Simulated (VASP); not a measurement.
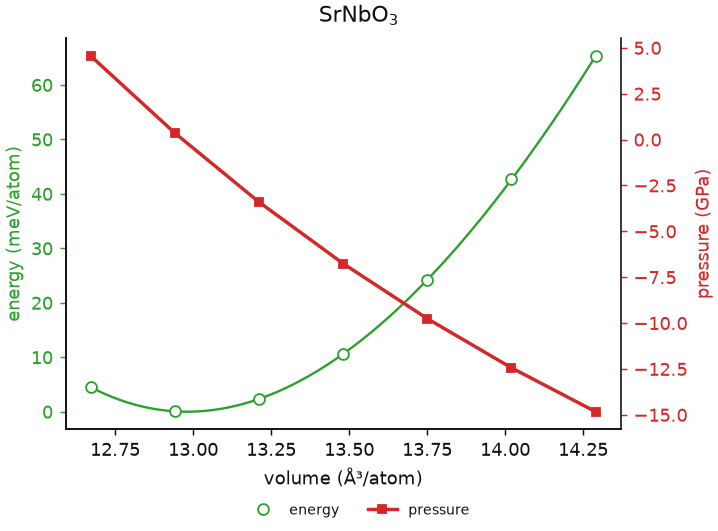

Plotted: energy and pressure against volume for SrNbO₃, space group Pm-3m (No. 221).

Cell as given: a = 4.070 Å, b = 4.070 Å, c = 4.070 Å, α = 90.00°, β = 90.00°, γ = 90.00°; 5 atoms.

Computed with VASP 6.6.1: plane-wave DFT, no spin polarisation; energies at scaled volumes of the given cell, shape and fractions fixed, counted from the fit's minimum, third-order Birch-Murnaghan fit. Level: PBEsol.

- k mesh: 7×7×7
- occupations: Fermi–Dirac
- smearing width: 0.05 eV
- potentials: VASP PAW PBE potentials, recommended
- wave cutoff: 520 eV

Tabulate the plotted points.

| volume (Å³/atom) | energy (meV/atom) | pressure (GPa) |
| --- | --- | --- |
| 12.67 | 4.50 | 4.55 |
| 12.94 | 0.06 | 0.35 |
| 13.21 | 2.36 | −3.41 |
| 13.48 | 10.63 | −6.76 |
| 13.75 | 24.24 | −9.76 |
| 14.02 | 42.65 | −12.44 |
| 14.29 | 65.30 | −14.83 |

Time and hardware: 8 timed runs behind this (inputs of 5 atoms) took 28 s to 4.4 min of wall time each (median 39 s), on 2 MPI ranks of Intel Xeon Platinum 8375C (Ice Lake). The hosts were shared with other jobs, which can slow a run.
